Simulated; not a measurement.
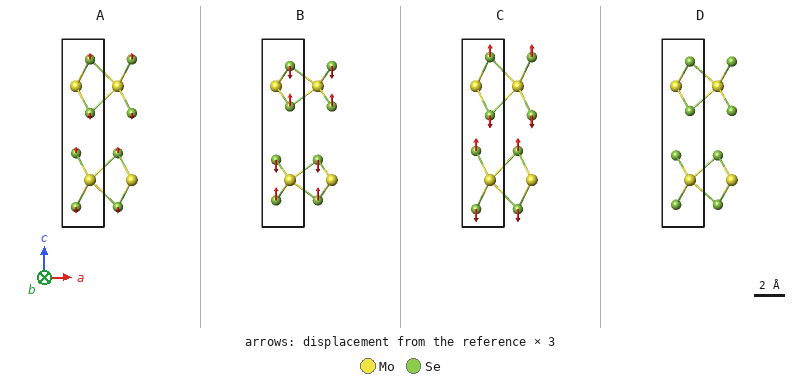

A scan of solid MoSe2 (P-3m1): a normal mode at the zone centre is frozen in with the cell fixed, the amplitude being the largest displacement of an atom. The picture is a ball-and-stick view of the cell of the calculation, repeated 2 × 2 × 1 with one cell outlined, seen along the b axis. Red arrows: displacements from the reference.

The calculation used DFT PBE+D3(BJ), scalar-relativistic, plane waves, PAW. (plane-wave cutoff 420 eV; k-point mesh 12 × 12 × 2; occupations gaussian; smearing width 0.05 eV; no spin polarisation). Energies (free energies at the smearing named) are counted from the relaxed crystal.

> Rank the frames from lowest to highest energy.

Lowest first: D (the amplitude 0.00 Å, 0.00 eV/cell), A (the amplitude −0.15 Å, 0.69 eV/cell), C (the amplitude −0.30 Å, 2.46 eV/cell), B (the amplitude 0.30 Å, 3.97 eV/cell). Over the whole scan: the harmonic wavenumber of the mode is 244 cm⁻¹, a stable vibration. Of the computed points the lowest is at the amplitude 0.00 Å, 0.00 eV/cell. At the ends of the scan the energy is 2.46 eV/cell (−0.30 Å) and 3.97 eV/cell (0.30 Å). The well is lopsided: at ±0.3000 Å the energy is 1.6 times higher on the positive side. At the highest point the shortest interatomic distance is 2.34 Å, against 2.53 Å in the reference. The distortion keeps the space group P-3m1. The band gap on the mesh, 0.77 eV in the reference, closes at −0.30 Å, 0.225 Å, 0.2625 Å, 0.30 Å.

Wall time of the runs, where recorded: PBE+D3(BJ) single point (10 runs, 6 atoms), 7.3 to 11 s each; PBE+D3(BJ) phonon run, 2.5 min. They ran on 2 threads of Intel Xeon at 2.7 GHz. Launch command: `dft run input.yaml --threads 2 --pin off --max-ram 5120MiB --backend cpu --events-out ev --progress --plain --runs-dir out`. The times give a sense of scale, and aren't a controlled comparison. The hosts were shared with other jobs. The program was a development build.
